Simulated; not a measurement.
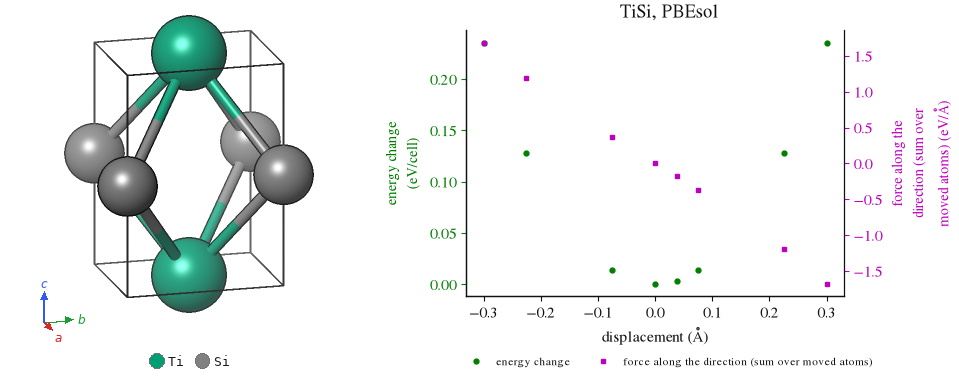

The plot gives the computed energy change and force along the direction (sum over moved atoms) against displacement for TiSi, space group Cmmm (No. 65). The cell is drawn beside the plot.

Structure:
```
CELL_PARAMETERS angstrom
1.81618 -2.11762 0.00000
1.81618 2.11762 0.00000
0.00000 0.00000 3.80393
ATOMIC_POSITIONS crystal
Ti 0.50000 0.50000 0.00000
Si 0.00000 0.00000 0.50000
```

Method: all atoms of one element of a crystal moved along a line, all else fixed, by plane-wave density functional theory with PAW datasets, free energies less that of the undisturbed cell; scalar-relativistic. Level: PBEsol, no spin polarisation.

```tsv
setting	value
wave cutoff	420 eV
k mesh	18×18×12
occupations	Gaussian
smearing width	0.15 eV
k shift	(0, 0, 0) (mesh steps)
start	as given
moved element	Si
direction	(0.5774, 0.5774, 0.5774) (Cartesian unit vector)
```

The points at displacement −0.225, −0.075, 0.15 and 0.3 follow from computed ones by symmetry.

The points at displacement −0.1500 Å, 0.1125 Å, 0.1500 Å, 0.1875 Å and 0.2625 Å are left out of the plot. What values does the calculation give there?

```
displacement (Å)  energy change (eV/cell)  force along the direction (sum over moved atoms) (eV/Å)
         -0.1500                   0.0556                                                     0.76
          0.1125                   0.0310                                                    -0.56
          0.1500                   0.0556                                                    -0.76
          0.1875                   0.0879                                                    -0.97
          0.2625                   0.1773                                                    -1.43
```

Limits of the calculation: reference crystal is not relaxed.

Time and hardware: 9 of the runs behind this (PBEsol single point; inputs of 2 atoms) took 7.9 to 29 s of wall time each (median 29 s), on one thread of Intel Xeon 6975P-C (Granite Rapids). Launch command: `dft run input.yaml --threads 1 --pin off --max-ram 2560MiB --backend cpu --events-out ev --progress --plain --runs-dir out`. The hosts were shared, and the program was a development build.
